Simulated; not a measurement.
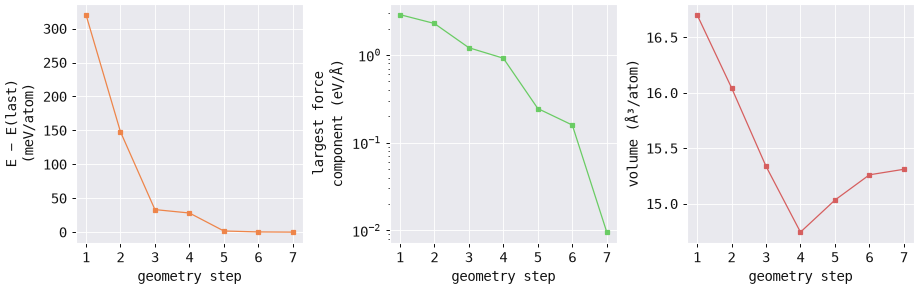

History of a geometry optimisation. The run: AlClO (Pmmn, 6 atoms in the cell), by DFT r2SCAN, scalar-relativistic, plane waves, PAW; cutoff 500 eV, 6×6×4 k-mesh, Gaussian smearing of 0.1 eV. Atoms and cell relax. A closing SCF on a freshly chosen basis isn't drawn.

The optimisation met its thresholds at geometry 7, counting the start as the first. The energy fell by about 320 meV/atom from the first step to the last. The largest force component goes from about 2.9 eV/Å at the start to 0.01 eV/Å at the end. The volume shrinks from 16.7 to 15.3 Å³ per atom (−8 %), overshooting to 14.7 at step 4.

Cost: the r2SCAN cell relaxation behind this (6 atoms in its input) took 2.4 min of wall time on one thread of Arm Neoverse V1. The host was shared, so the time is rough. The program was a development build.
